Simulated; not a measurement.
Consider BN.

Space group P6_3/mmc; the calculation finds a residual pressure of about 5 GPa at this fixed cell.

The calculation's input:

```
crystal:
  lattice:
    - [2.49824, 0.0, 0.0]
    - [-1.24912, 2.1635393048, 0.0]
    - [0.0, 0.0, 6.6357]
  atoms:
    - { symbol: B, position: [0.3333333333, 0.6666666667, 0.25] }
    - { symbol: B, position: [0.6666666667, 0.3333333333, 0.75] }
    - { symbol: "N", position: [0.3333333333, 0.6666666667, 0.75] }
    - { symbol: "N", position: [0.6666666667, 0.3333333333, 0.25] }
basis:
  ecutwfc: 500
  fft_grid_basis: typed
kpoints:
  mp_grid: { grid: [15, 15, 4] }
hamiltonian:
  xc: pbe
scf:
  occupations: { method: gaussian, width: 0.05 }
output:
  forces: true
  stress: true
  eigenvalues: true
  bader: true
  write_density: true
  volumetric_format: npy
  elf: true
```

Run with:

```sh
dft run input.yaml --threads 2 --pin off --max-ram 4096MiB --backend cpu --events-out ev --progress --plain --runs-dir out
```

The picture shows the conventional cell (a = 2.50 Å, b = 2.50 Å, c = 6.64 Å, α = 90.00°, β = 90.00°, γ = 120.00°).

All numbers below come from an electronic-structure code, DFT PBE, scalar-relativistic, plane waves, PAW.

Question: How does the converged density differ from a superposition of free atoms?

Answer: B–N (1.44 Å): Δρ is +0.56 e/Å³ at the midpoint (inside or at the edge of a masked core, so read it with care). Over the whole cell, outside the masked cores, the largest gain lies in the shortest B–N contact, between the masked cores, and the largest loss lies at the edge of the masked core of B. In all about 0.28 e an atom is rearranged against the free atoms. Bader charges: B +2.22 and N −2.22 e.

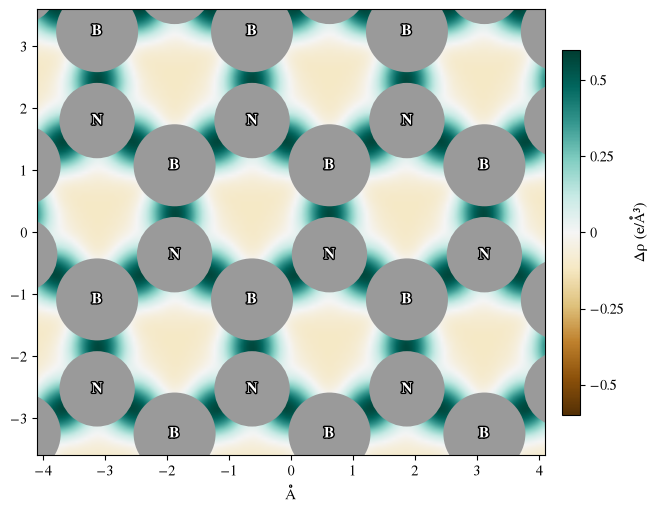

Computed deformation density: a map on the (001) plane of the conventional cell, with grey discs over the atomic cores.

Cores are masked to 0.7 Å (B) and 0.6 Å (N).

The plotted fields are those of the smooth pseudo-waves, so they aren't physical inside the PAW spheres.

Cost of the run: 15 s on 2 threads of Intel(R) Xeon(R) 6975P-C (Granite Rapids), with other jobs on the host, peak memory 0.4 GiB.
